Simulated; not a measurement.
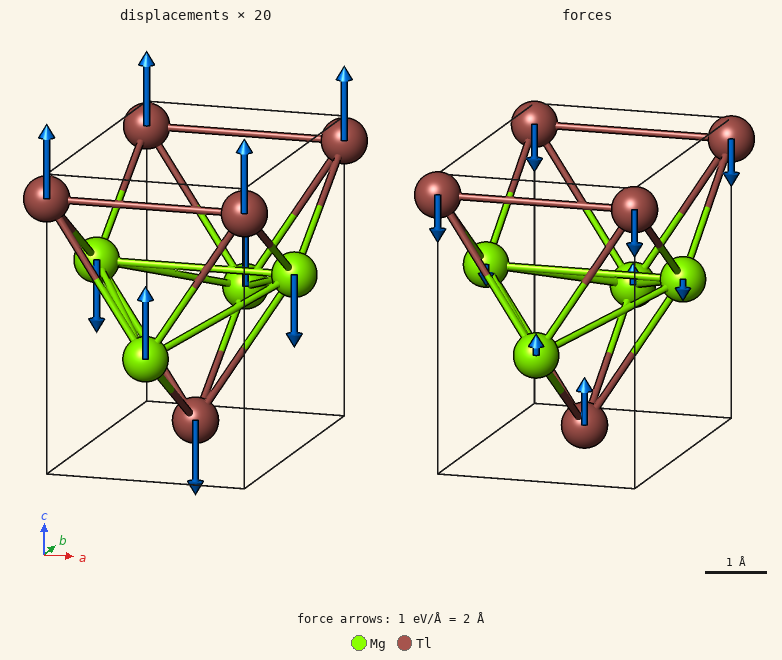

Left: a symmetric starting cell of MgTl (made from another compound by putting Tl in place of Ga), with blue arrows for the displacements applied to it (without the part that the change of the cell carries along). Right: the displaced structure with the computed forces. Besides, the cell is strained by +0.1 % along c, −0.4 % along a, −3.2 % along b (volume −3.5 %). A ball-and-stick model of the cell of the calculation, seen slightly off an axis.

The calculation used DFT PBE, scalar-relativistic, plane waves, PAW. Settings: plane-wave cutoff 420 eV; k-point mesh 12 × 8 × 8; occupations gaussian; smearing width 0.1 eV; no spin polarisation.

Q: Where do the forces point?

A: Atoms are displaced by 0.06 Å relative to the cell. No relaxation follows. The starting cell wasn't computed here and needn't be at equilibrium, so pressure and forces aren't due to the change alone. Some distances before and after: Mg–Mg 3.333 → 3.227 Å, Tl–Tl 3.306 → 3.202 Å, Mg–Mg 3.421 → 3.407 Å, Tl–Tl 3.421 → 3.407 Å. The space group stays Pmmn (No. 59). The pressure is 6.4 GPa (not all of it need come from the change, since the unchanged cell can be under pressure at this level too). The principal stresses (compression positive) are 7.8 GPa along b, 6.3 GPa along a, 5.1 GPa along c. The largest forces, 0.41 eV/Å, act on 2 Tl atoms of the calculation's cell. The forces point partly back along the displacements (cosine −0.36).

The PBE single point behind this (4 atoms in its input) took 14 s of wall time on one thread (processor not recorded). The program was a development build.
